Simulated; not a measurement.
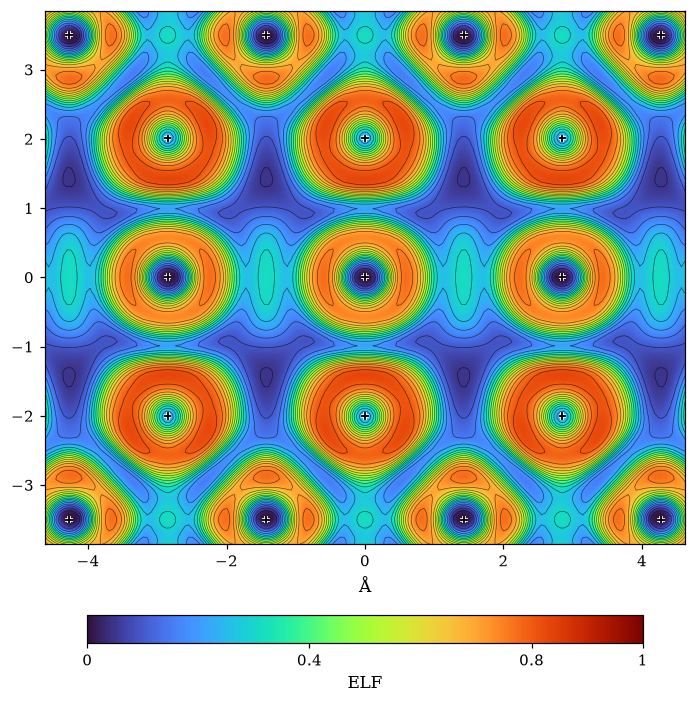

The ELF on a plane through atoms (crosses mark nuclei in the plane).

Computed with an electronic-structure code, DFT PBEsol, scalar-relativistic, plane waves, PAW.

Candidates:
A. Ba$_{2}$CoWO$_{6}$, a = 7.68 Å, b = 7.68 Å, c = 7.68 Å, α = 90.00°, β = 90.00°, γ = 90.00°. Space group Fm-3m; changed on purpose from its base cell (volume × 0.88, shape and atoms relaxed); computed pressure about 20 GPa in this cell; spin-polarised.
B. TaO$_{2}$, a = 4.95 Å, b = 4.95 Å, c = 2.85 Å, α = 90.00°, β = 90.00°, γ = 90.00°. Space group P4₂/mnm; a cell that goes back to a database of computed crystals (as listed there, or changed since), not necessarily the ambient phase.
C. Al$_{3}$Cu, a = 3.89 Å, b = 3.89 Å, c = 3.89 Å, α = 90.00°, β = 90.00°, γ = 90.00°. Space group Pm-3m; a cell that goes back to a database of computed crystals (as listed there, or changed since), not necessarily the ambient phase; computed without spin polarisation.

### Which candidate gave the map?

Candidate B: TaO$_{2}$ on the (110) plane of the conventional cell, which holds Ta and O. Ta–O (2.01 Å): the ELF peaks at about 0.85 in the valence shell of O, 0.6 Å from its nucleus, and drops to about 0.20 between the two atoms: no shared electron pair shows on this line. Ta–Ta (2.85 Å): the ELF is about 0.30 at the midpoint.

Wall time of the runs: PBEsol cell relaxation (2 runs, 4 to 6 atoms), 8.3 to 92 s each on one thread; PBEsol relaxation (10 atoms), 65 s on 2 threads. They ran on various AMD EPYC, Arm Neoverse and Intel Xeon processors. The times give a sense of scale, and aren't a controlled comparison. The hosts were shared with other jobs. The program was a development build.
